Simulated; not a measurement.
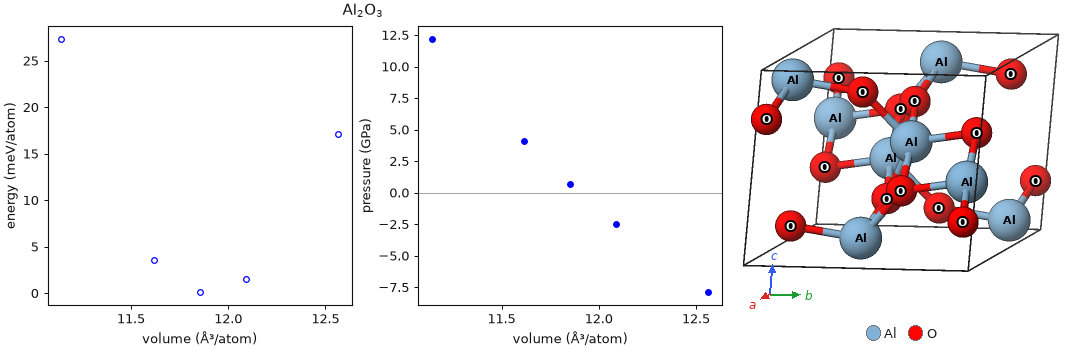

The picture above shows the energy and pressure against volume for Al₂O₃, space group C2/c (No. 15). The conventional cell is drawn beside the plot.

Cell as given: a = 5.281 Å, b = 5.281 Å, c = 5.146 Å, α = 110.92°, β = 110.92°, γ = 65.83°; 10 atoms.

How it was computed, with an electronic-structure code: plane-wave DFT, no spin polarisation; energies at scaled volumes of the given cell, shape and fractions fixed, counted from the fit's minimum, third-order Birch-Murnaghan fit. Level: PBE.

k mesh 6×6×6; occupations Fermi–Dirac; smearing width 0.05 eV; potentials built-in PAW; wave cutoff 420 eV; density cutoff 1680 eV.

The points at volume 11.38 Å³/atom and 12.33 Å³/atom are left out of the plot. What values does the calculation give there?

```csv
volume (Å³/atom),energy (meV/atom),pressure (GPa)
11.38,12.46,7.95
12.33,7.31,-5.33
```

Caveats: the atomic fractions, and in a volume scan the shape, are frozen while scaling, which makes layered, chain and framework solids too stiff.

Run time: the PBE equation of state behind this (10 atoms in its input) took 29 s of wall time on 4 threads of Arm Neoverse V1. The host was shared with other jobs. The program was a development build.
